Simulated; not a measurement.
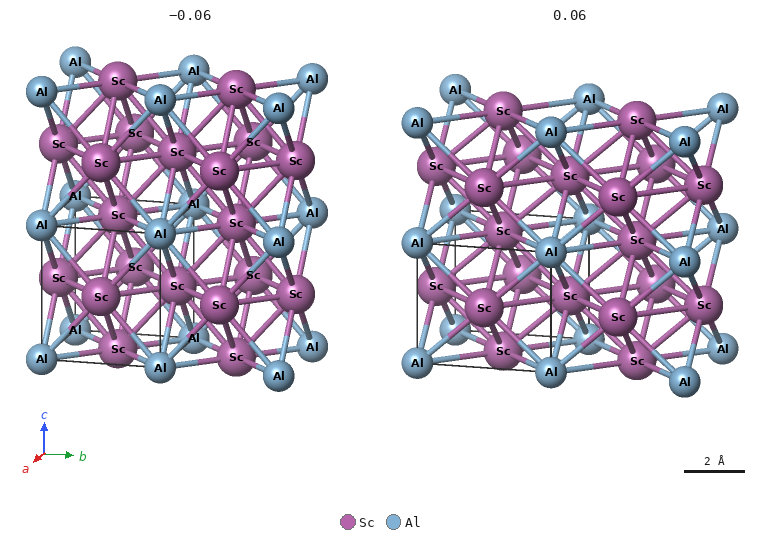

Solid Sc$_{3}$Al (set up in Pm-3m), under biaxial strain in the a–b plane (c relaxed, atoms fixed by symmetry), with energies (extrapolated to zero smearing) counted from the relaxed crystal, which is the row at zero. The picture shows the first and the last member. Style: ball-and-stick. Shown: the cell of the calculation, repeated 1 × 2 × 2 with one cell outlined, slightly off an axis.

Computed with an electronic-structure code: DFT r2SCAN, scalar-relativistic, plane waves, PAW. Settings: plane-wave cutoff 500 eV; k-point mesh 12 × 12 × 12; occupations gaussian; smearing width 0.1 eV; no spin polarisation; force threshold 0.008 eV/Å.

```json
{"strain": "−0.06", "energy (meV/atom)": "63.04", "a (Å)": "4.161", "c (Å)": "4.666"}
{"strain": "−0.04", "energy (meV/atom)": "26.92", "a (Å)": "4.250", "c (Å)": "4.584"}
{"strain": "−0.02", "energy (meV/atom)": "6.43", "a (Å)": "4.338", "c (Å)": "4.502"}
{"strain": "0.0", "energy (meV/atom)": "0.00", "a (Å)": "4.427", "c (Å)": "4.427"}
{"strain": "0.02", "energy (meV/atom)": "?", "a (Å)": "?", "c (Å)": "?"}
{"strain": "0.04", "energy (meV/atom)": "22.89", "a (Å)": "4.604", "c (Å)": "4.275"}
{"strain": "0.06", "energy (meV/atom)": "47.62", "a (Å)": "4.693", "c (Å)": "4.187"}
```

**One row is withheld. What does the calculation give there?**

A parabola through three neighbouring rows (0.0, 0.04, 0.06) gives, with Lagrange weights, (0.3333)(0.00) + (1.0000)(22.89) + (−0.3333)(47.62) = 7.02 meV/atom. The calculation gives 6.21 meV/atom (a = 4.515 Å, c = 4.353 Å). The estimate is 0.81 meV/atom too high. From the first member to the last: Al–Sc 2.942 → 3.318 Å, Sc–Sc 2.942 → 3.318 Å, Al–Sc 3.126 → 3.144 Å.

The whole series:

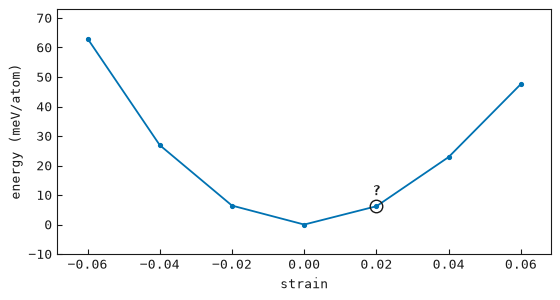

Whether another phase lies lower wasn't checked.

Wall time of the runs with 4 atoms in the input, where recorded: r2SCAN single point, 43 s; r2SCAN cell relaxation (6 runs), 5.2 to 6.2 min each. They ran on one thread of AMD EPYC (Zen 3). Launch command: `dft run input.yaml --threads 1 --pin off --max-ram 2560MiB --backend cpu --events-out ev --progress --plain --runs-dir out`. This isn't a like-for-like benchmark. The hosts were shared with other jobs. The program was a development build.
